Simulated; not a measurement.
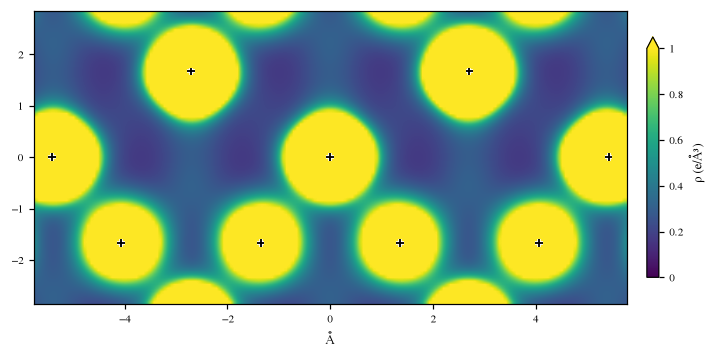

The valence electron density on a plane through atoms (crosses mark nuclei in the plane).

Method: DFT PBEsol, scalar-relativistic, plane waves, PAW.

Candidates:
A. BN, a = 4.42 Å, b = 2.55 Å, c = 12.62 Å, α = 90.00°, β = 98.38°, γ = 90.00°. Space group Cm; a point of a scan over the structure, not its minimum; a structure from a database of computed crystals, not necessarily the ambient phase; not relaxed (largest force 1.5 eV/Å); PAW files of the earlier set (soft_1).
B. NbN, a = 2.89 Å, b = 2.89 Å, c = 5.42 Å, α = 90.00°, β = 90.00°, γ = 120.00°. Space group P6₃/mmc; a point of a scan over the structure, not its minimum; computed pressure about 25 GPa in this cell; PAW files of the earlier set (soft_1).

Which system is this?

Candidate B: NbN on the (110) plane of the conventional cell, which holds Nb and N. Nb–N (2.15 Å): the density is about 0.64 e/Å³ at the midpoint.

Run times: of two timed runs behind this (PBEsol single point; inputs of 4 to 12 atoms), the shorter took 10 s of wall time and the longer 26 s, on 2 threads of Arm Neoverse N1. The hosts were shared, so the times are rough. The program was a development build.
